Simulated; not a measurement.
A structure file:

```
Ga As
1.0
     5.65795    0.00000    0.00000
     0.00000    5.65795    0.00000
     0.00000    0.00000    5.65795
Ga As
4 4
Direct
  0.00000 0.00000 0.00000
  0.00000 0.50000 0.50000
  0.50000 0.00000 0.50000
  0.50000 0.50000 0.00000
  0.25000 0.25000 0.25000
  0.25000 0.75000 0.75000
  0.75000 0.25000 0.75000
  0.75000 0.75000 0.25000
```

Question: Describe what this structure looks like.

Answer: The compound is GaAs. Its lattice is face-centred cubic, its space group F-43m (No. 216). Prototype: zinc blende (sphalerite type). Counting shared atoms by their share gives 4 Ga, 4 As, or 8 atoms. Ga is coordinated by four As in a tetrahedral arrangement at 2.45 Å. Each As atom has four Ga in a tetrahedral arrangement at 2.45 Å around it. The bonds build a three-dimensional framework.

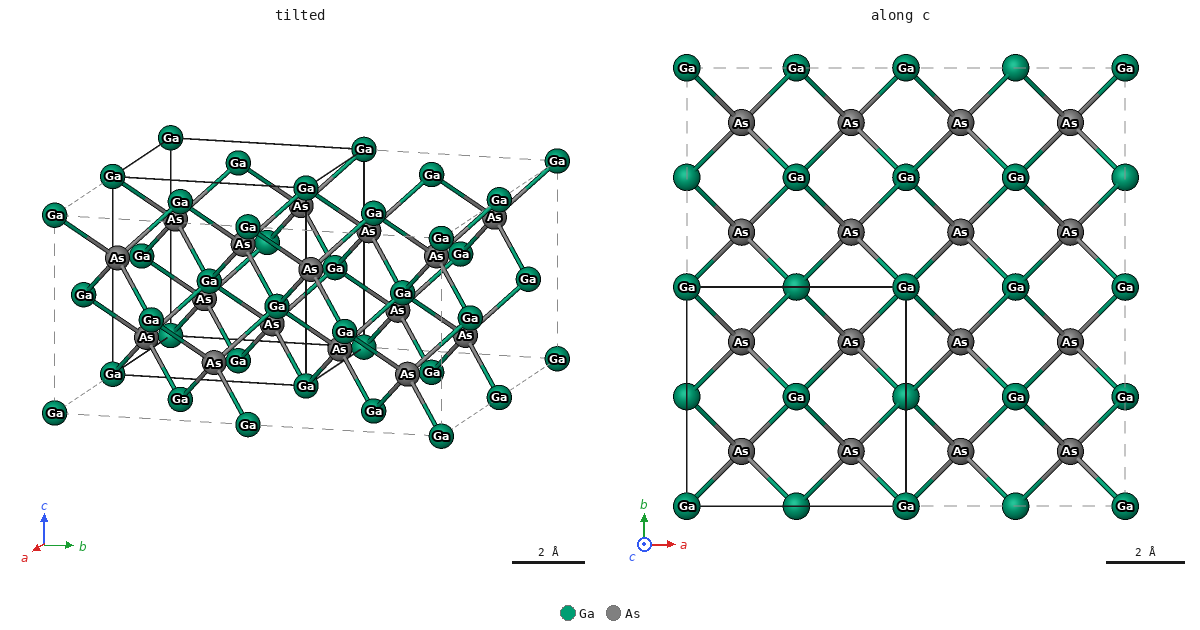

The structure above is drawn in ball-and-stick style and viewed slightly off an axis and along the c axis. The picture spans 2×2×1 cells, one conventional unit cell being drawn with solid lines.

The cell started as a structure listed in the Materials Project. Earlier steps of the study may have refined or changed the cell and positions. It went into a calculation with the program.

Run time: the PBEsol phonon run behind this needed 33 s on 4 threads of Intel Xeon at 2.7 GHz, with a peak memory of 0.75 GiB. Command: `dft run input.yaml --threads 4 --pin off --max-ram 8192MiB --backend cpu --events-out ev --progress --plain --runs-dir out`. The host was shared, and the program was a development build.
